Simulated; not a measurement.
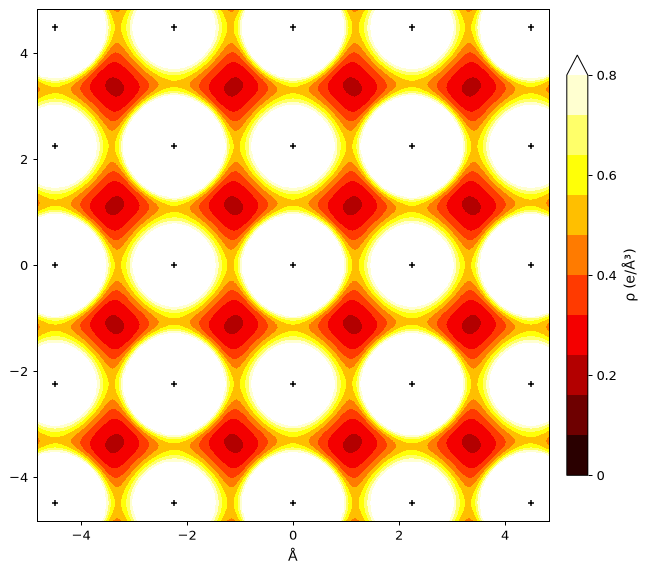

The valence electron density on a plane through atoms (crosses mark nuclei in the plane).

The calculation used DFT PBE, scalar-relativistic, plane waves, PAW.

Candidates:
A. NbC, a = 4.49 Å, b = 4.49 Å, c = 4.49 Å, α = 90.00°, β = 90.00°, γ = 90.00°. Space group Fm-3m; a cell that goes back to a database of computed crystals (as listed there, or changed since), not necessarily the ambient phase; computed without spin polarisation.
B. HfN, a = 4.55 Å, b = 4.55 Å, c = 4.55 Å, α = 90.00°, β = 90.00°, γ = 90.00°. Space group Fm-3m; a cell that goes back to a database of computed crystals (as listed there, or changed since), not necessarily the ambient phase; computed without spin polarisation.
C. HfC, a = 4.65 Å, b = 4.65 Å, c = 4.65 Å, α = 90.00°, β = 90.00°, γ = 90.00°. Space group Fm-3m; a cell that goes back to a database of computed crystals (as listed there, or changed since), not necessarily the ambient phase.

Which system is this?

Answer. Candidate A: NbC on the (010) plane of the conventional cell, which holds Nb and C. Nb–C (2.24 Å): ρ is about 0.55 e/Å³ halfway.

Timing: 3 timed runs behind this (PBE cell relaxation; inputs of 2 atoms) took 8.9 to 17 s of wall time each, on one thread of Arm Neoverse V2. Launch command: `dft run input.yaml --threads 1 --pin off --max-ram 2560MiB --backend cpu --events-out ev --progress --plain --runs-dir out`. The hosts were shared, so the times are rough. The program was a development build.
